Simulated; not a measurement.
OsRu

The calculation's input:

```
crystal:
  lattice:
    - [2.7270093849, 0.0, 0.0]
    - [-1.3635046924, 2.3616594037, 0.0]
    - [0.0, 0.0, 4.3003183659]
  atoms:
    - { symbol: Os, position: [0.3333333333, 0.6666666667, 0.5] }
    - { symbol: Ru, position: [0.0, 0.0, 0.0] }
basis:
  ecutwfc: 420
kpoints:
  mp_grid: { grid: [18, 18, 10] }
hamiltonian:
  xc: pbe
scf:
  occupations: { method: gaussian, width: 0.1 }
output:
  forces: true
  stress: true
  eigenvalues: true
  write_density: true
  write_potential: true
  elf: true
  volumetric_format: npy
relax:
  adjacent_minimum: "off"
  f_tol: 0.005
  max_steps: 80
  cell: { stress_tol: 0.05 }
```

Run with:

```sh
dft run input.yaml --threads 2 --pin off --max-ram 5632MiB --backend cpu --events-out ev --progress --plain --runs-dir out
```

Below, planes, directions and counts refer to the conventional cell (a = 2.74 Å, b = 2.74 Å, c = 4.33 Å, α = 90.00°, β = 90.00°, γ = 120.00°).

The fields are those of the relaxed geometry.

Space group P-6m2; a structure from a database of computed crystals, not necessarily the ambient phase; computed without spin polarisation.

The calculation used DFT PBE, scalar-relativistic, plane waves, PAW.

Predict the valence pseudo-density and electron localisation function between the atoms.

Answer. Os–Ru (2.68 Å): ρ is about 0.45 e/Å³ halfway; the ELF is about 0.40 at the midpoint.

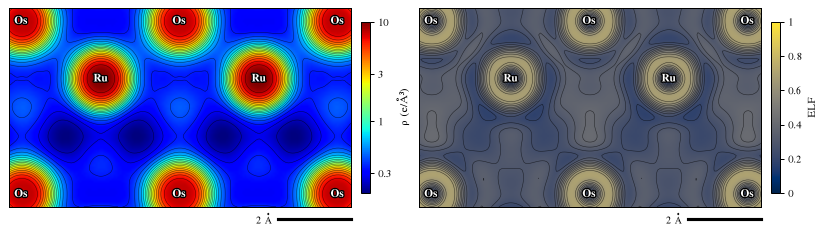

Computed valence pseudo-density and electron localisation function on the (110) plane of the conventional cell, in this order. 

In a PAW calculation such maps are meaningful between the atoms, not at the nuclei.

The PBE cell relaxation behind this (2 atoms in its input) took 28 s of wall time on 2 threads of Arm Neoverse V2, with a peak memory of 0.43 GiB. The host was shared with other jobs. The program was a development build.
